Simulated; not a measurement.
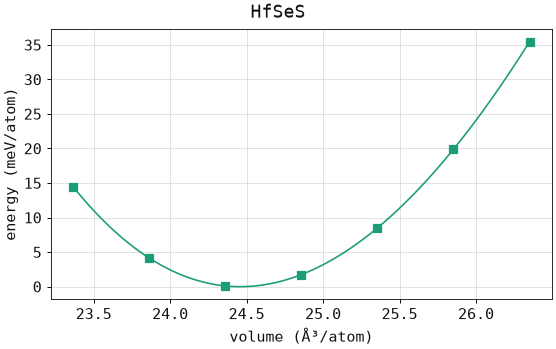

The figure shows the energy against volume for HfSeS, space group P3m1 (No. 156).

Cell as given: a = 3.702 Å, b = 3.702 Å, c = 6.283 Å, α = 90.00°, β = 90.00°, γ = 120.00°; 3 atoms.

Method: all-electron LAPW DFT, no spin polarisation; energies at scaled volumes of the given cell, shape and fractions fixed, counted from the fit's minimum, third-order Birch-Murnaghan fit. Level: PBEsol.

- k mesh: 8×8×5
- occupations: Fermi–Dirac
- smearing width: 0.05 eV
- potentials: all electron LAPW, scalar relativistic
- program settings: basis error eV/atom 0.002

This calculation gives: equilibrium volume 24.46 Å³/atom and bulk modulus 88.0 GPa.

Now the level changes from PBEsol to LDA. What happens?

The equilibrium volume falls from 24.46 to 23.81 Å³/atom (−2.7 %) and the bulk modulus rises from 88.0 to 93.6 GPa (+6.4 %).

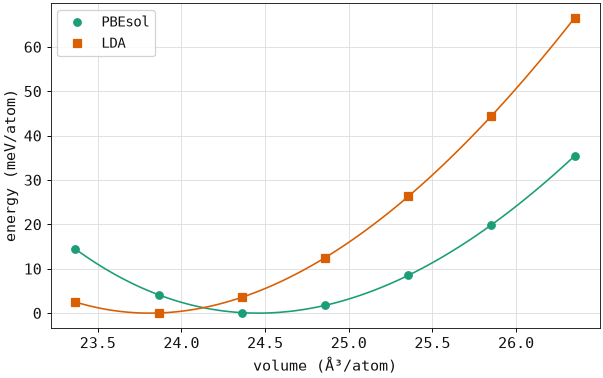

The two results together.

For both, limits of the calculation: the atomic fractions, and in a volume scan the shape, are frozen while scaling, which makes layered, chain and framework solids too stiff.

V0 and the bulk modulus come from third-order Birch–Murnaghan fits.

Wall times with 3 atoms in the input: LDA equation of state, 4.1 min; PBEsol equation of state, 4.5 min. They ran on 2 threads of Arm Neoverse V1. The times give a sense of scale, and aren't a controlled comparison. The hosts were shared, and the program was a development build.
